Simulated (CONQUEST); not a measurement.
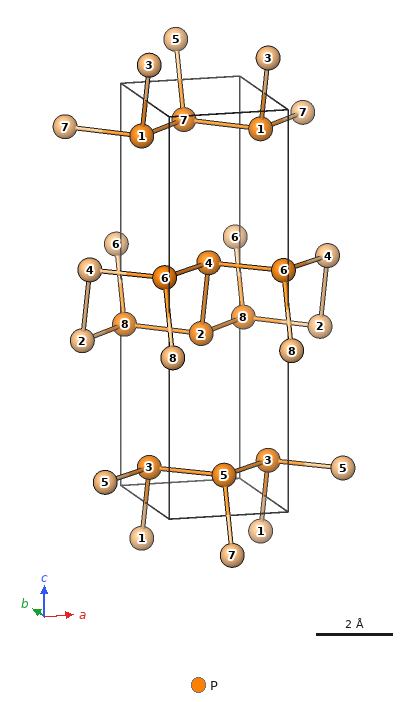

**Figure 1.** The structure as given in the input (ball-and-stick view of the cell of the calculation, seen slightly off an axis; neighbours outside the cell are drawn fainter; atoms are numbered from 1 in the order of the input).

Single-point calculation of P

The run: single-point calculation of P (P1, 8 atoms in the cell). Method and program: Kohn-Sham DFT of a periodic cell, PBE, PseudoDojo NC PBE, no spin polarisation (CONQUEST 1.3).

The structure derives from a Materials Project entry. It belongs to a series of runs on one base structure; here: atoms moved at random by about 0.05 A.

## Output
```
Simulation cell dimensions:     6.2276 a0 x     8.5862 a0 x    20.6548 a0

      Atomic coordinates (a0)
         Atom         X         Y         Z  Species
            1    0.0616    5.0937   18.6456        1
            2    3.1754    5.0937    8.3181        1
            3    0.0018    3.5556    1.9403        1
            4    3.1156    3.5556   12.2677        1
            5    3.1092    0.8028    1.9115        1
            6    6.2230    0.8028   12.2390        1
            7    3.0622    7.7787   18.7743        1
            8    6.1760    7.7787    8.4469        1

         Monkhorst-Pack mesh:   8 x   6 x   3 gamma-centred
        This calculation includes non-local pseudopotentials,
         with a maximum core radius of      6.72548408

    Job title: P
    Job to be run: static calculation

    Ground state search:
      Support functions represented with PAO basis
      1:1 PAO to SF mapping
      Non-spin-polarised electrons
      Solving for the K matrix using diagonalisation
      Using Fermi-Dirac smearing

    Integration grid size:     20 x   32 x   60

    Integration grid spacing:  0.311 a0 x 0.268 a0 x 0.344 a0

    Number of species:  1
    --------------------------------------------------------
    |   #  mass (au)  Charge (e)  SF Rad (a0)  NSF  Label  |
    --------------------------------------------------------
    |   1     30.970       5.000        7.229   13  P      |
    --------------------------------------------------------
          SCF tolerance:                 0.00000100
          SCF iterations:               100

    The functional used will be GGA PBE96

           radial cut-off to be used is taken to be max PAO cut-off radius for this species:    6.725484

           greatest ang. mom. for making density from PAOs:  2
    Minimum blocs/proc is      600. Maximum blocs/proc is      600
    set_atom_dens: In set_atomic_density, electrons :      40.000000000000
 matrix_size & matrix_size_padH =          104         104

    Screened ion int: energy:     -39.963699975370 Ha

    new_SC_potl: Starting.  Tolerance:  0.10000E-05

    PulayMixSC: Starting Pulay mixing, A_up =  0.500 A_dn =  0.500
    PulayMixSC: Spin non-polarised calculation.
          Harris-Foulkes Energy            :       -55.346876862372454 Ha
          GroundState Energy (E-(1/2)TS)   :       -55.346880245534791 Ha
          Free Energy (E-TS)               :       -55.346883628697121 Ha
          DFT Total Energy                 :       -55.333053454356161 Ha
          Total number of electrons        :        39.999999999999922
    PulayMixSC: Pulay iteration     1 residual:              0.29518E-02
          Harris-Foulkes Energy            :       -55.338944018894111 Ha
          GroundState Energy (E-(1/2)TS)   :       -55.338951357681303 Ha
          Free Energy (E-TS)               :       -55.338958696468502 Ha
          DFT Total Energy                 :       -55.336470548943964 Ha
          Total number of electrons        :        40.000023292660117
    PulayMixSC: Pulay iteration     2 residual:              0.13422E-02
          Harris-Foulkes Energy            :       -55.337833638378072 Ha
          GroundState Energy (E-(1/2)TS)   :       -55.337842061490733 Ha
          Free Energy (E-TS)               :       -55.337850484603386 Ha
          DFT Total Energy                 :       -55.336075421474504 Ha
          Total number of electrons        :        40.000042115150755
    PulayMixSC: Pulay iteration     3 residual:              0.32704E-03
          Harris-Foulkes Energy            :       -55.337225968845914 Ha
          GroundState Energy (E-(1/2)TS)   :       -55.337235433419544 Ha
          Free Energy (E-TS)               :       -55.337244897993173 Ha
          DFT Total Energy                 :       -55.337216613770934 Ha
          Total number of electrons        :        40.000045707709539
    PulayMixSC: Pulay iteration     4 residual:              0.53880E-04
          Harris-Foulkes Energy            :       -55.337220054716170 Ha
          GroundState Energy (E-(1/2)TS)   :       -55.337229251909768 Ha
          Free Energy (E-TS)               :       -55.337238449103374 Ha
          DFT Total Energy                 :       -55.337219076158419 Ha
          Total number of electrons        :        40.000047911966860
    PulayMixSC: Pulay iteration     5 residual:              0.90493E-05
          Harris-Foulkes Energy            :       -55.337219904683529 Ha
          GroundState Energy (E-(1/2)TS)   :       -55.337229108065522 Ha
          Free Energy (E-TS)               :       -55.337238311447507 Ha
          DFT Total Energy                 :       -55.337219705220235 Ha
          Total number of electrons        :        40.000046863071496
    PulayMixSC: Pulay iteration     6 residual:              0.34759E-05
          Harris-Foulkes Energy            :       -55.337219736811193 Ha
          GroundState Energy (E-(1/2)TS)   :       -55.337228933457624 Ha
          Free Energy (E-TS)               :       -55.337238130104048 Ha
          DFT Total Energy                 :       -55.337219727499090 Ha
          Total number of electrons        :        40.000046699284567
    PulayMixSC: Pulay iteration     7 residual:              0.10803E-05
          Harris-Foulkes Energy            :       -55.337219935316384 Ha
          GroundState Energy (E-(1/2)TS)   :       -55.337229135325423 Ha
          Free Energy (E-TS)               :       -55.337238335334455 Ha
          DFT Total Energy                 :       -55.337219933815788 Ha
          Total number of electrons        :        40.000046124723809
    PulayMixSC: Pulay iteration     8 residual:              0.34958E-06
    PulayMixSC: Reached SCF tolerance of  0.34958E-06 after      8 iterations
      | Number of electrons      =        40.000046
      |* band energy as 2Tr[K.H] =       -16.592123979286058 Ha
      |  screened ion-ion energy =       -39.963699975370119 Ha
      |  Ha correction           =        -0.203854689214069 Ha
      |  XC correction           =         1.422457268195607 Ha
      | GS Energy as E-(1/2)TS   =       -55.337229135325423 Ha
      | Free Energy as E-TS      =       -55.337238335334455 Ha
      |* Harris-Foulkes energy   =       -55.337219935316384 Ha
      |* DFT total energy        =       -55.337219933815788 Ha
      |  estimated accuracy      =        -0.000000001500595 Ha

    force: Forces on atoms (Ha/a0)
    force:  Atom   X              Y              Z
    force:     1  -0.0150895047  -0.0176109381  -0.0026304187
    force:     2  -0.0150895047  -0.0176109381  -0.0026304187
    force:     3  -0.0006131957   0.0071191961   0.0033047968
    force:     4  -0.0006131957   0.0071191961   0.0033047968
    force:     5   0.0008694045  -0.0087909237   0.0218859812
    force:     6   0.0008694045  -0.0087909237   0.0218859812
    force:     7   0.0150072875   0.0193431319  -0.0235806130
    force:     8   0.0150072875   0.0193431319  -0.0235806130

    force: Maximum force :        0.02358061(Ha/a0) on atom         7 in z direction
    force: Force Residual:        0.02407899 Ha/a0
    force: Total stress:         -5.00873090    -1.80890597    -0.14584175 GPa
                            -1.80890597    -5.77308811     0.15602125
                            -0.14584175     0.15602125    -5.62282912
    force: Average pressure:      5.46821604 GPa

    force: Finished force
    get_E_and_F: Change in energy during last step of electronic optimisation: -0.19851E-06

    BIBLIOGRAPHY: Please consider citing the following references in the conquest.bib file

    CONQUEST:         Bowler2002pt, Miyazaki2004, Nakata2020
    Basis:            Bowler2019
    DM:               Bowler:2006xr
    Pseudopotentials: Hamann2013, Bowler2019
    XC functional:    Perdew1996
```

## File coords.dat
```
    6.2275664562     0.0000000000     0.0000000000
    0.0000000000     8.5862268752     0.0000000000
    0.0000000000     0.0000000000    20.6548491220
8
  0.0098985000   0.5932420000   0.9027205000 1 T T T
  0.5098985000   0.5932420000   0.4027205000 1 T T T
  0.0002895000   0.4141000000   0.0939395000 1 T T T
  0.5002895000   0.4141000000   0.5939395000 1 T T T
  0.4992680000   0.0934990000   0.0925470000 1 T T T
  0.9992680000   0.0934990000   0.5925470000 1 T T T
  0.4917235000   0.9059460000   0.9089525000 1 T T T
  0.9917235000   0.9059460000   0.4089525000 1 T T T
```

The run was set up as follows.

## The input
```
IO.Title P
IO.Coordinates coords.dat
IO.FractionalAtomicCoords T
IO.Iprint 2
IO.Iprint_init 1
General.NumberOfSpecies 1
General.PseudopotentialType hamann
AtomMove.TypeOfRun static
AtomMove.FullStress T
Grid.GridCutoff 40
DM.SolutionMethod diagon
Diag.MPMesh T
Diag.GammaCentred T
Diag.MPMeshX 8
Diag.MPMeshY 6
Diag.MPMeshZ 3
Diag.kT 0.00183747
minE.SCTolerance 1e-6
SC.MaxIters 100
IO.AtomChargeOutput T
%block ChemicalSpeciesLabel
1 30.970 P
%endblock
```

Launched with:
```bash
Conquest
```

## Summary

- outcome: converged
- space group (tolerance 0.01 Å): P1 (1)
- electrons treated: 40
- free energy: −1505.8030 eV
- Fermi energy: −4.171 eV
- gap on the k-point mesh: 0.33 eV
- pressure: 5.47 GPa
- largest force (length of the vector): 1.748 eV/Å
- hardware: 1 thread of Intel Xeon @ 2.90GHz (Ice Lake), 16 GiB of memory available, shared host
- wall time: 41 s
- peak memory: 0.3 GiB

## Remarks

Settings noted for this run: atoms moved at random by about 0.05 A. The settings depart from the standard set-up of this series, which can bear on the numbers.
